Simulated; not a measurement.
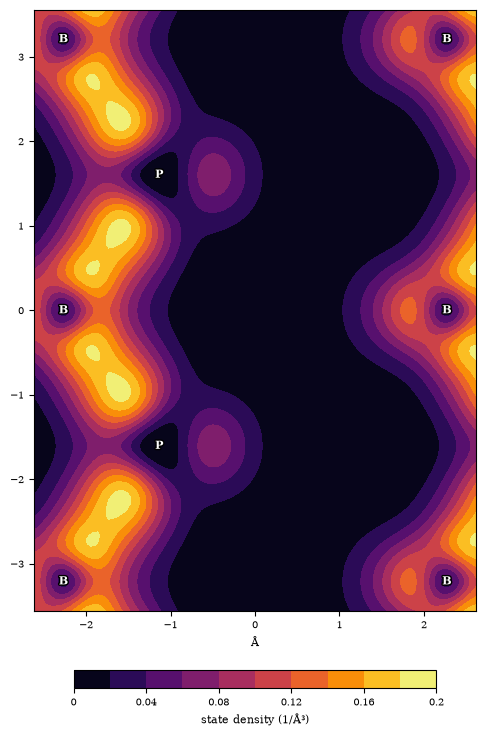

Figure 1: BP. Density of the Kohn–Sham states from −0.6 to 0.0 eV about the valence-band maximum (the top of the valence band), scaled to one electron a cell: a map on the (011) plane of the conventional cell.

Space group F-43m.

Computed with DFT r2SCAN, scalar-relativistic, plane waves, PAW.

The plotted fields are those of the smooth pseudo-waves, so they aren't physical inside the PAW spheres.

```cif
data_structure
_symmetry_space_group_name_H-M 'P 1'
_symmetry_Int_Tables_number 1
_cell_length_a 4.5380
_cell_length_b 4.5380
_cell_length_c 4.5380
_cell_angle_alpha 90.000
_cell_angle_beta 90.000
_cell_angle_gamma 90.000
_cell_volume 93.45
loop_
_atom_site_label
_atom_site_type_symbol
_atom_site_fract_x
_atom_site_fract_y
_atom_site_fract_z
_atom_site_occupancy
B1 B 0.50000 0.50000 0.00000 1
B2 B 0.00000 0.50000 0.50000 1
B3 B 0.00000 0.00000 0.00000 1
B4 B 0.50000 0.00000 0.50000 1
P1 P 0.25000 0.75000 0.25000 1
P2 P 0.75000 0.75000 0.75000 1
P3 P 0.75000 0.25000 0.25000 1
P4 P 0.25000 0.25000 0.75000 1
```

> What is the character of these states?

Löwdin projections on the PAW files' atomic orbitals give B 2p (55 %) and P 3p (45 %).
- In space (atomic cells sized by Bader volumes) the density divides as P about 65 % and B about 35 %.
- It peaks in the middle of the shortest B–P contact.

Cost of the run: 6.9 s on 1 thread of Arm Neoverse N1 (shared host), peak memory 0.34 GiB.
